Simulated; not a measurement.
**Geometry relaxation of FeO (part 1 of 2)**

System: FeO (2 atoms in the cell).
Method: DFT PBE+U, scalar-relativistic, plane waves, PAW, Ueff = 5.3 eV on Fe d, spin-polarised.

The structure derives from an entry of the Crystallography Open Database. It belongs to a series of runs on one base structure; here: cell and atoms relaxed tightly for response. Figures and captions count atoms from 1; the log counts them from 0 in places.

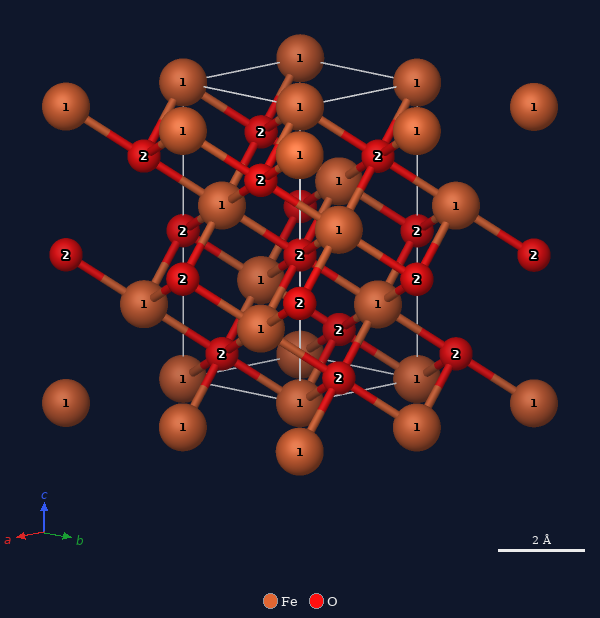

Fig. 1: The starting structure (ball-and-stick view of the cell 3 times as large as that of the calculation, set on its symmetry axes, repeated 2 × 2 × 1, seen at an oblique angle; atoms are numbered from 1 in the order of the input). An atom can appear more than once, as a periodic image.

Summary

```json
{"quantity": "outcome", "value": "converged"}
{"quantity": "space group (tolerance 0.01 Å)", "value": "R-3m (166)"}
{"quantity": "electrons treated", "value": "22"}
{"quantity": "free energy", "value": "−5045.8356 eV"}
{"quantity": "Fermi energy", "value": "12.465 eV"}
{"quantity": "gap on the k-point mesh", "value": "0.87 eV"}
{"quantity": "net moment of the cell", "value": "4.00 μB"}
{"quantity": "integrated absolute moment", "value": "4.00 μB"}
{"quantity": "pressure", "value": "0.00 GPa"}
{"quantity": "final volume", "value": "21.59 Å³"}
{"quantity": "largest force (length of the vector) at the end", "value": "under 0.001 eV/Å"}
{"quantity": "final cell", "value": "a = 3.084 Å, b = 3.084 Å, c = 3.084 Å, α = 61.83°, β = 61.83°, γ = 61.83°"}
{"quantity": "hardware", "value": "1 thread of Arm Neoverse V1, 24 GiB of memory available, shared host"}
{"quantity": "wall time", "value": "50 s"}
{"quantity": "peak memory", "value": "0.48 GiB"}
```

The electronic state found may not be the lowest one.

The input
```yaml
crystal:
  lattice:
    - [1.5844211471, 0.9147659758, 2.4830502299]
    - [-1.5844211471, 0.9147659758, 2.4830502299]
    - [0.0, -1.8295319515, 2.4830502299]
  atoms:
    - { symbol: Fe, position: [0.0, 0.0, 0.0], spin: 3.9 }
    - { symbol: O, position: [0.5, 0.5, 0.5], spin: 0.17 }
basis:
  ecutwfc: 420
kpoints:
  mp_grid: { grid: [12, 12, 12] }
hamiltonian:
  xc: pbe
  hubbard: { sites: [{ species: Fe, l: d, u_eff: 5.3 }] }
scf:
  occupations: { method: gaussian, width: 0.02 }
output:
  forces: true
  stress: true
  eigenvalues: true
  populations: true
  write_density: true
  write_potential: true
  elf: true
  volumetric_format: npy
magnetization:
  spin_polarized: true
relax:
  adjacent_minimum: "off"
  f_tol: 0.001
  max_steps: 60
  cell: { stress_tol: 0.01 }
```

Run as:
```bash
dft run input.yaml --threads 1 --pin off --max-ram 3072MiB --backend cpu --events-out ev --progress --plain --runs-dir out
```

What the program printed
```
Fe: projections on atomic orbitals take those of the free atom [Ne] 3s2 3p6 3d6 4s2, of charge +0.00 (hamiltonian.pseudopotentials.projection_atoms); the dataset's partial waves leave at most 1.1e-6 of an orbital's norm unspanned inside its sphere
O: projections on atomic orbitals take those of the free atom [He] 2s2 2p4, of charge +0.00 (hamiltonian.pseudopotentials.projection_atoms); the dataset's partial waves leave at most 1.9e-8 of an orbital's norm unspanned inside its sphere
Engine: dft, aarch64-unknown-linux-gnu
Pseudopotentials: kind: paw
Pseudopotential: Fe, paw, valence charge 16, recommended cutoff 420 eV (normal), Fe.paw
Pseudopotential: O, paw, valence charge 6, recommended cutoff 420 eV (normal), O.paw
Functional definition: PBE
  parameter kappa = 0.804
  parameter beta = 0.06672455060314922
  exchange = pbe_x(kappa = kappa, mu = beta*pi^2/3)
  correlation = pbe_c(beta = beta)
Crystal: 2 atoms, lattice volume = 21.593 Å³
Basis set: ecut = 420 eV, 423 PW (Γ), exchange–correlation on 48×48×48 points (8 copies of the dense FFT grid, shifted against one another)
Bands: 18, of which v1, the nominal top of the filled ones, is band 11 counted from 1 (10 counted from 0)
Symmetry: 12 space group operations
Space group: R-3m (ITA 166), of the structure as read, at distance tolerance 2.8e-5 Å
Magnetic group: BNS 166.97 (UNI 1327), of the structure as read, at distance tolerance 2.8e-5 Å
k-points: 189 of 1728
Non-local potential: Fe, projectors of the file, l = 0: 3, l = 1: 2, l = 2: 3, l = 3: 1
Non-local potential: O, projectors of the file, l = 0: 2, l = 1: 2, l = 2: 1
PAW form: soft (Blöchl's): semilocal exchange-correlation on the pseudo side does not see the compensation charge
PAW one-centre angular grid: Fe, 590 points (default); XC on 64 Gauss nodes
PAW one-centre angular grid: O, 110 points (default); XC on 64 Gauss nodes
Initial density: superposition of atomic densities (chi_scale 0.1, normalization cell, long waves kept (reshape's long-wave potential 0.00 eV rms))
Starting moments: Σ|m| = 4.07 μB on 2 of 2 sites
Initial wavefunctions: pseudopotential atomic-orbital guess
Functional: x = pbe(κ = 0.804, μ = 0.2195149727645171), c = pbe(β = 0.06672455060314922)
SCF iter   1: F=—  HF=-5045.146505 eV  |F-HF|=—  |Δ(HF+E_count)|=         —  Δρ=8.50e-2 (↑8.50e-2 ↓7.77e-2)  dr2=4.10e0  dr2_m=1.48e-1  M=4.000 μB ∫|m|=4.000 μB  β_m=0.30  ethr=3.10e-3  ⟨swp⟩=4.9  Hψ=28278  notcnv=0
preconditioner: auto → none  [metal: Δε(μ)=0.003 eV  Ē_g=15.550 eV  σ=0.020 eV  W_gap=0.08  n_scr=8 (ndim 8)  ℏωp=29.9 eV  f_vac=0.000  D(μ)=2.17/eV (n_scr^D=26)  sad-step TF]
SCF iter   2: F=—  HF=-5044.463437 eV  |F-HF|=—  |Δ(HF+E_count)|=   6.83e-1  Δρ=4.17e-2 (↑4.17e-2 ↓2.59e-2)  dr2=3.68e-1  dr2_m=1.25e-1  M=4.017 μB ∫|m|=4.019 μB  β_m=0.30  ethr=3.10e-3  ⟨swp⟩=2.7  Hψ=15126  notcnv=0  defer=581
SCF iter   3: F=—  HF=-5044.498926 eV  |F-HF|=—  |Δ(HF+E_count)|=   3.55e-2  Δρ=2.39e-2 (↑2.19e-2 ↓2.39e-2)  dr2=6.01e-2  dr2_m=7.22e-2  M=4.017 μB ∫|m|=4.023 μB  β_m=0.30  ethr=1.67e-3  ⟨swp⟩=2.0  Hψ=11543  notcnv=0  defer=582
SCF iter   4: F=—  HF=-5044.568066 eV  |F-HF|=—  |Δ(HF+E_count)|=   6.91e-2  Δρ=2.02e-2 (↑1.19e-2 ↓2.02e-2)  dr2=9.55e-3  dr2_m=4.50e-2  M=4.017 μB ∫|m|=4.026 μB  β_m=0.30  ethr=2.73e-4  ⟨swp⟩=2.5  Hψ=11205  notcnv=0  defer=582
SCF iter   5: F=—  HF=-5044.622813 eV  |F-HF|=—  |Δ(HF+E_count)|=   5.47e-2  Δρ=1.71e-2 (↑1.08e-2 ↓1.71e-2)  dr2=5.03e-3  dr2_m=3.60e-2  M=4.017 μB ∫|m|=4.028 μB  β_m=0.30  ethr=4.34e-5  ⟨swp⟩=2.6  Hψ=13270  notcnv=0  defer=582
SCF iter   6: F=—  HF=-5044.687408 eV  |F-HF|=—  |Δ(HF+E_count)|=   6.46e-2  Δρ=2.86e-2 (↑7.79e-3 ↓2.86e-2)  dr2=3.05e-2  dr2_m=5.43e-2  M=4.017 μB ∫|m|=4.028 μB  β_m=0.30  ethr=2.29e-5  ⟨swp⟩=2.1  Hψ=9012  notcnv=0  defer=580
SCF iter   7: F=—  HF=-5044.905418 eV  |F-HF|=—  |Δ(HF+E_count)|=   2.18e-1  Δρ=5.27e-2 (↑7.89e-3 ↓5.27e-2)  dr2=1.60e-1  dr2_m=1.15e-1  M=4.010 μB ∫|m|=4.021 μB  β_m=0.30  ethr=2.29e-5  ⟨swp⟩=2.1  Hψ=11798  notcnv=0  defer=595
Mixer restart at iter 7: flushing history
spin-set hold released at iteration 7 (site moments contracting): the magnetisation degrees of freedom join the quasi-Newton model from the next iteration; the mixer history was flushed
SCF iter   8: F=—  HF=-5046.779990 eV  |F-HF|=—  |Δ(HF+E_count)|=         —  Δρ=5.66e-2 (↑3.64e-3 ↓5.66e-2)  dr2=1.67e-1  dr2_m=1.48e-1  M=4.000 μB ∫|m|=4.003 μB  β_m=1.00  ethr=2.29e-5  ⟨swp⟩=2.8  Hψ=13843  notcnv=0  defer=605
Mixer restart at iter 8: flushing history
SCF iter   9: F=—  HF=-5045.862066 eV  |F-HF|=—  |Δ(HF+E_count)|=   9.18e-1  Δρ=1.24e-2 (↑1.24e-2 ↓1.14e-2)  dr2=7.40e-2  dr2_m=1.07e-3  M=4.000 μB ∫|m|=4.005 μB  β_m=0.30  ethr=2.27e-4  ⟨swp⟩=3.0  Hψ=17131  notcnv=0  defer=618
SCF iter  10: F=—  HF=-5045.836927 eV  |F-HF|=—  |Δ(HF+E_count)|=   2.51e-2  Δρ=3.60e-3 (↑3.60e-3 ↓2.82e-3)  dr2=3.95e-3  dr2_m=2.46e-4  M=4.000 μB ∫|m|=4.005 μB  β_m=0.31  ethr=2.27e-4  ⟨swp⟩=2.8  Hψ=14793  notcnv=0  defer=619
SCF iter  11: F=—  HF=-5045.835759 eV  |F-HF|=—  |Δ(HF+E_count)|=   1.17e-3  Δρ=1.63e-3 (↑1.59e-3 ↓1.63e-3)  dr2=4.62e-4  dr2_m=1.86e-4  M=4.000 μB ∫|m|=4.005 μB  β_m=0.37  ethr=1.80e-5  ⟨swp⟩=2.4  Hψ=10318  notcnv=0  defer=619
Mixer restart at iter 11: flushing history
SCF iter  12: F=—  HF=-5044.034183 eV  |F-HF|=—  |Δ(HF+E_count)|=         —  Δρ=3.50e-3 (↑7.40e-4 ↓3.50e-3)  dr2=1.82e-3  dr2_m=6.67e-4  M=4.000 μB ∫|m|=4.004 μB  β_m=1.00  ethr=2.10e-6  ⟨swp⟩=3.2  Hψ=11808  notcnv=0  defer=619
Mixer restart at iter 12: flushing history
SCF iter  13: F=—  HF=-5045.840565 eV  |F-HF|=—  |Δ(HF+E_count)|=    1.81e0  Δρ=6.90e-3 (↑3.87e-3 ↓6.90e-3)  dr2=1.76e-2  dr2_m=6.58e-4  M=4.000 μB ∫|m|=4.005 μB  β_m=0.37  ethr=2.27e-4  ⟨swp⟩=2.2  Hψ=11476  notcnv=0  defer=619
SCF iter  14: F=—  HF=-5045.836033 eV  |F-HF|=—  |Δ(HF+E_count)|=   4.53e-3  Δρ=2.81e-3 (↑2.81e-3 ↓1.99e-3)  dr2=2.44e-3  dr2_m=4.26e-4  M=4.000 μB ∫|m|=4.005 μB  β_m=0.34  ethr=7.98e-5  ⟨swp⟩=2.6  Hψ=13125  notcnv=0  defer=619
SCF iter  15: F=—  HF=-5045.835508 eV  |F-HF|=—  |Δ(HF+E_count)|=   5.25e-4  Δρ=1.50e-3 (↑8.37e-4 ↓1.50e-3)  dr2=7.74e-5  dr2_m=2.44e-4  M=4.000 μB ∫|m|=4.005 μB  β_m=0.49  ethr=1.11e-5  ⟨swp⟩=2.1  Hψ=11678  notcnv=0  defer=619
SCF iter  16: F=—  HF=-5045.835604 eV  |F-HF|=—  |Δ(HF+E_count)|=   9.61e-5  Δρ=5.35e-4 (↑3.77e-4 ↓5.35e-4)  dr2=3.70e-5  dr2_m=2.94e-5  M=4.000 μB ∫|m|=4.005 μB  β_m=0.51  ethr=3.52e-7  ⟨swp⟩=2.1  Hψ=8543  notcnv=0  defer=619
SCF iter  17: F=—  HF=-5045.835614 eV  |F-HF|=—  |Δ(HF+E_count)|=   9.79e-6  Δρ=5.26e-5 (↑5.26e-5 ↓4.68e-5)  dr2=2.23e-7  dr2_m=4.17e-7  M=4.000 μB ∫|m|=4.005 μB  β_m=0.72  ethr=1.68e-7  ⟨swp⟩=2.0  Hψ=8528  notcnv=0  defer=619
SCF iter  18: F=—  HF=-5045.835614 eV  |F-HF|=—  |Δ(HF+E_count)|=         —  Δρ=1.08e-5 (↑1.08e-5 ↓9.77e-6)  dr2=1.95e-9  dr2_m=1.95e-8  M=4.000 μB ∫|m|=4.005 μB  β_m=1.00  ethr=1.01e-9  ⟨swp⟩=2.2  Hψ=9675  notcnv=0  defer=619
Mixer restart at iter 18: flushing history
SCF iter  19: F=—  HF=-5044.418884 eV  |F-HF|=—  |Δ(HF+E_count)|=         —  Δρ=7.08e-2 (↑1.25e-3 ↓7.08e-2)  dr2=2.72e-1  dr2_m=2.49e-1  M=4.031 μB ∫|m|=4.037 μB  ethr=2.27e-4  ⟨swp⟩=1.5  Hψ=7646  notcnv=0  defer=619
Mixer restart at iter 19: flushing history
SCF iter  20: F=—  HF=-5045.835614 eV  |F-HF|=—  |Δ(HF+E_count)|=         —  Δρ=1.05e-5 (↑1.05e-5 ↓8.29e-6)  dr2=1.70e-9  dr2_m=1.63e-8  M=4.000 μB ∫|m|=4.005 μB  β_m=0.72  ethr=8.85e-12  ⟨swp⟩=5.2  Hψ=27661  notcnv=0  defer=564
SCF iter  21: F=—  HF=-5045.835614 eV  |F-HF|=—  |Δ(HF+E_count)|=   1.71e-8  Δρ=4.97e-6 (↑3.82e-6 ↓4.97e-6)  dr2=5.95e-10  dr2_m=3.67e-9  M=4.000 μB ∫|m|=4.005 μB  β_m=0.86  ethr=7.73e-12  ⟨swp⟩=2.0  Hψ=13943  notcnv=0  defer=564
SCF iter  22: F=-5045.835614 eV  HF=-5045.835614 eV  |F-HF|=5.13e-9  |Δ(HF+E_count)|=   6.34e-9  Δρ=4.10e-6 (↑4.10e-6 ↓2.40e-6)  dr2=4.52e-9  dr2_m=4.70e-10  M=4.000 μB ∫|m|=4.005 μB  ethr=2.71e-12  ⟨swp⟩=7.6  Hψ=37121  notcnv=0
SCF 1 converged in 22 iterations: F = -5045.835614 eV  dr2 = 4.52e-9
  greatest PAW one-centre occupation: 1.005 electrons in one spin orbital (limit 2), on the Fe atom at site 0 (counted from 0), in its partial waves of l = 1
relax step   1: F+E_penalty+E_count = -5045.83561436 eV  Δ(F+E_penalty+E_count) = +0.000e0 eV  max|allowed force component| = 2.630e-31 eV/Å  Δτ_max = 0.0000 Å  P = +0.008 GPa  Ω = 21.593 Å³  (22 SCF iters, dr2 threshold 1.00e-7 eV, accepted)
Crystal: 2 atoms, lattice volume = 21.594 Å³
Initial density: handed on by an earlier stage of this run
Starting moments: Σ|m| = 4.07 μB on 2 of 2 sites; this step starts from the density that it was given
Initial wavefunctions: those handed on with the density
iter 1 solved again at ethr=2.21e-10 eV; its pass at ethr=3.10e-3 eV (dr2=4.85e-8 eV) is discarded
SCF iter   1: F=—  HF=-5045.835612 eV  |F-HF|=—  |Δ(HF+E_count)|=         —  Δρ=2.36e-5 (↑7.65e-6 ↓2.36e-5)  dr2=4.73e-8  dr2_m=2.43e-8  M=4.000 μB ∫|m|=4.005 μB  β_m=0.30  ethr=2.21e-10  ⟨swp⟩=2.2  Hψ=36930  notcnv=0
preconditioner: auto → none  [insulator: Δε(μ)=0.872 eV  Ē_g=16.027 eV  σ=0.020 eV  W_gap=1.00  n_scr=8 (ndim 8)  ℏωp=29.9 eV  f_vac=0.000  D(μ)=0.00/eV (n_scr^D=0)  ε∞_Penn≈4.5]
SCF iter   2: F=—  HF=-5045.835612 eV  |F-HF|=—  |Δ(HF+E_count)|=   2.11e-8  Δρ=1.56e-5 (↑5.18e-6 ↓1.56e-5)  dr2=1.09e-8  dr2_m=1.31e-8  M=4.000 μB ∫|m|=4.005 μB  β_m=0.44  ethr=2.15e-10  ⟨swp⟩=2.3  Hψ=9309  notcnv=0
SCF iter   3: F=—  HF=-5045.835612 eV  |F-HF|=—  |Δ(HF+E_count)|=   2.57e-8  Δρ=7.08e-6 (↑2.75e-6 ↓7.08e-6)  dr2=5.14e-9  dr2_m=2.52e-9  M=4.000 μB ∫|m|=4.005 μB  β_m=0.45  ethr=4.97e-11  ⟨swp⟩=2.4  Hψ=9782  notcnv=0
SCF iter   4: F=-5045.835612 eV  HF=-5045.835612 eV  |F-HF|=2.91e-11  |Δ(HF+E_count)|=   5.15e-9  Δρ=1.52e-6 (↑8.67e-7 ↓1.52e-6)  dr2=4.09e-10  dr2_m=1.48e-10  M=4.000 μB ∫|m|=4.005 μB  ethr=3.02e-12  ⟨swp⟩=4.1  Hψ=30047  notcnv=0
SCF 2 converged in 4 iterations: F = -5045.835612 eV  dr2 = 4.09e-10
relax step   2: F+E_penalty+E_count = -5045.83561208 eV  Δ(F+E_penalty+E_count) = +2.282e-6 eV  max|allowed force component| = 7.258e-29 eV/Å  Δτ_max = 0.0000 Å  P = +0.002 GPa  Ω = 21.594 Å³  energy of the carried Pulay correction = -2.463e-6 eV  (4 SCF iters, dr2 threshold 6.63e-10 eV, accepted)
Initial wavefunctions: pseudopotential atomic-orbital guess (no wavefunctions were taken with the density)
iter 1 solved again at ethr=4.42e-9 eV; its pass at ethr=3.10e-3 eV (dr2=9.72e-7 eV) is discarded
```
